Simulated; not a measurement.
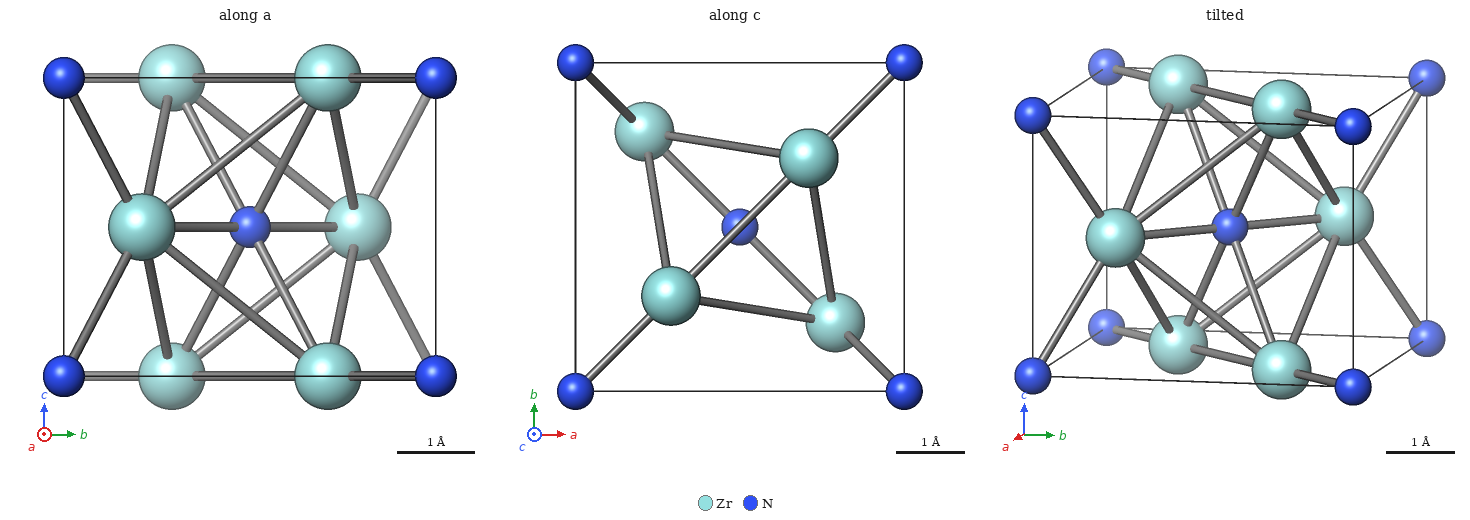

The image is a ball-and-stick drawing of a crystal, viewed along the a axis, along the c axis and slightly off an axis. The wireframe shows the conventional unit cell.

Its composition is Zr₂N. Space group: P4_2/mnm (No. 136). Lattice: primitive tetragonal. With Z = 2, the cell contains 4 Zr, 2 N. The numbers of neighbours within bonding distance are Zr 12 and N 6. Some metal-metal contacts may not be counted.

The cell started as a structure listed in the Materials Project. This is the structure after a relaxation with DFT r2SCAN, scalar-relativistic, plane waves, PAW.

Timing: the r2SCAN cell relaxation behind this (6 atoms in its input) took 28 s of wall time on one thread of Arm Neoverse V2, with a peak memory of 0.46 GiB. The host was shared, and the program was a development build.
